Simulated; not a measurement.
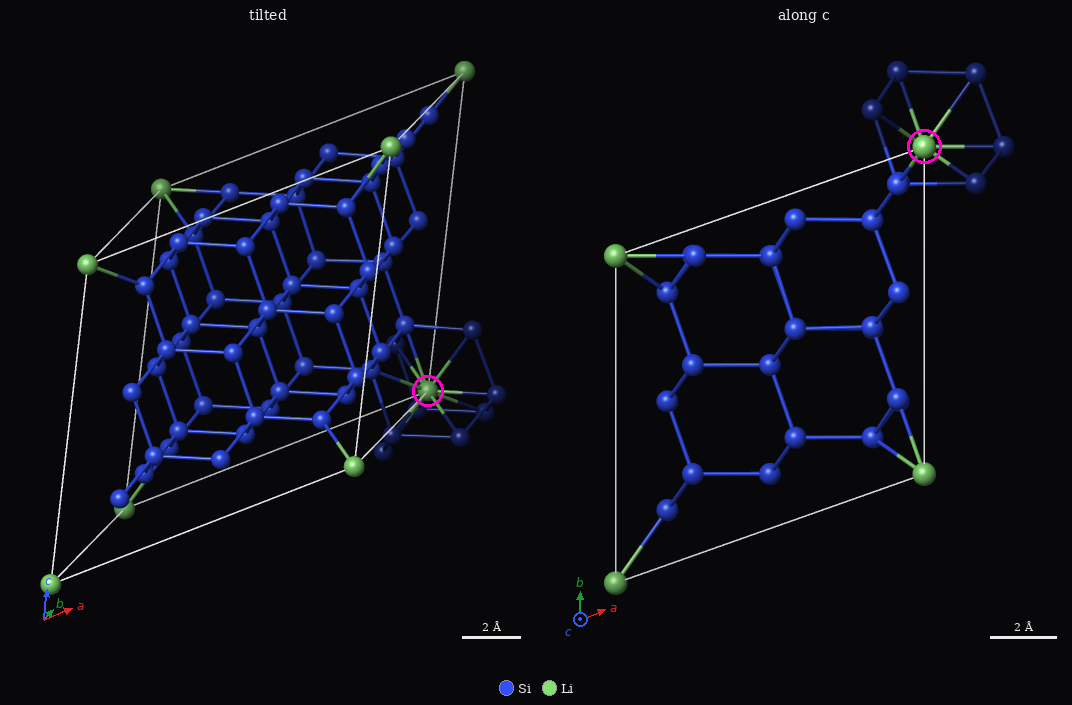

The image is a ball-and-stick drawing of a crystal, viewed slightly off an axis and along the c axis. The frame is the simulation cell; atoms at its boundary are shown with their periodic copies. The neighbours of the ringed atom that lie outside the box are added in fainter colours.

The box has a = 11.60 Å, b = 11.60 Å, c = 11.60 Å, α = 60.00°, β = 60.00°, γ = 60.00°.

The composition is LiSi54.

### Identify the Bravais lattice.

Face-centred cubic.

### What is the environment of the ringed atom?

It is the only lithium atom in the cell, bonded to ten Si at about 2.4 to 2.8 Å.

### Describe the bonded network.

The bonds build a three-dimensional framework.

It derives from a structure listed in the Materials Project, repeated into a supercell with a point defect put in. Later steps of the study changed the cell or its atoms. An electronic-structure calculation with the program was run on it.

Time and hardware: the PBE path search behind this (55 atoms in its input) took 3.5 min of wall time on 8 threads of Intel Xeon Platinum 8488C (Sapphire Rapids), with a peak memory of 12 GiB. The host was shared, so the time is rough. The program was a development build.
